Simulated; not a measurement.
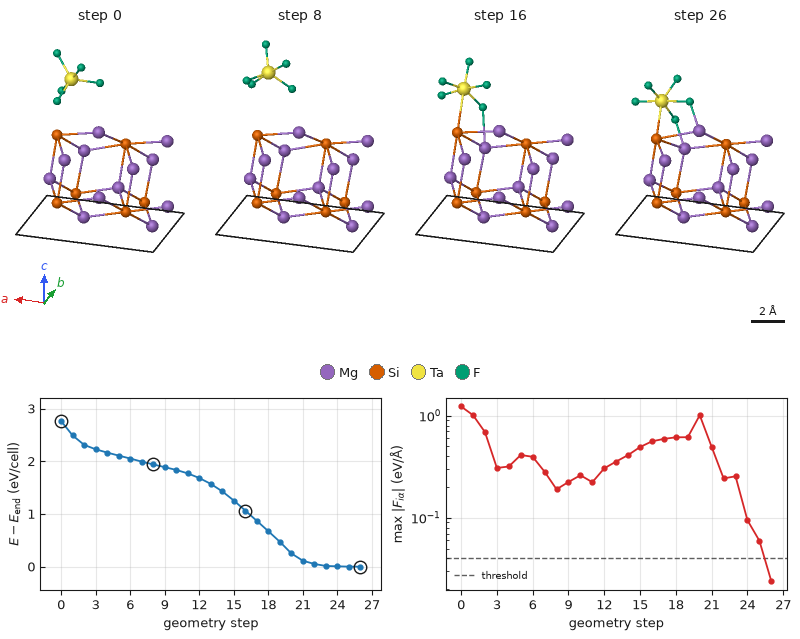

Frames of a constrained relaxation of a slab of composition Mg12TaSi6F5 (cut from the Fm-3m phase), marked on the history of the run. A ball-and-stick model of the cell of the calculation, outlined in the plane, without the vacuum (origin shifted), seen from a free direction.

Case: 1 TaF5 a cell, flat, over a top Si site. The slab is the (1 1 0) face of Mg2Si with TaF5 on it. 6 atoms are held fixed.

Method: DFT PBE+D3(BJ), scalar-relativistic, plane waves, PAW. (plane-wave cutoff 420 eV; k-point mesh 2 × 3 × 1; occupations gaussian; smearing width 0.05 eV; no spin polarisation; dipole correction; atoms relaxed in a fixed cell; force threshold 0.04 eV/Å; at most 100 steps)

Q: What happens along the run?

A: After 26 geometry steps the energy has fallen by 2.764 eV per cell of the calculation. Largest force component left free by the constraints: 1.2 eV/Å at the start, 0.024 eV/Å at the end. An F atom moves most: 2.72 Å at 42° to the normal (−c side). By element the largest moves are F 2.72 Å, Ta 1.69 Å, Si 0.27 Å, Mg 0.14 Å. The cell doesn't change. Among the contacts that change: F–Mg 4.313 → 1.974 Å, F–Mg 4.241 → 1.966 Å, Si–Ta 4.000 → 2.618 Å, F–Si 2.280 → 3.342 Å. New near contacts form: F–Mg (4.24 → 1.97 Å), F–Mg (4.31 → 1.97 Å), Si–Ta (4.00 → 2.62 Å). Among the angles between lasting bonds that change: F–Ta–F 120.0° → 175.9°, F–Ta–F 120.0° → 82.2°, F–Ta–F 120.0° → 101.9°. The run took 15 min on 4 threads of Arm Neoverse V1 (shared host), peak memory 2.8 GiB. From step 0 to 8: an F atom moves most (1.43 Å), energy −0.823 eV per cell of the calculation. From step 8 to 16: an F atom moves most (1.34 Å), energy −0.877 eV per cell of the calculation. From step 16 to 26: an F atom moves most (1.20 Å), energy −1.064 eV per cell of the calculation.

```csv
step,"E − E(0), meV/atom","largest force component, eV/Å"
0,0.00,1.2285
1,-11.39,1.0103
2,-18.84,0.6896
3,-22.34,0.3072
4,-24.94,0.3177
5,-27.33,0.4116
6,-29.62,0.3951
7,-32.12,0.2821
8,-34.30,0.1899
9,-36.47,0.2241
10,-38.67,0.2607
11,-41.39,0.2229
12,-45.06,0.3050
13,-49.71,0.3554
14,-55.63,0.4113
15,-62.86,0.4926
16,-70.85,0.5604
17,-78.95,0.5919
18,-87.14,0.6132
19,-95.50,0.6148
20,-104.72,1.0094
21,-110.47,0.4939
22,-113.04,0.2428
23,-114.61,0.2546
24,-114.88,0.0945
25,-115.14,0.0596
26,-115.17,0.0239
```

Limits of the set-up: the periodic images lie only 6.3 Å apart, so the values are limited by the cell's size.
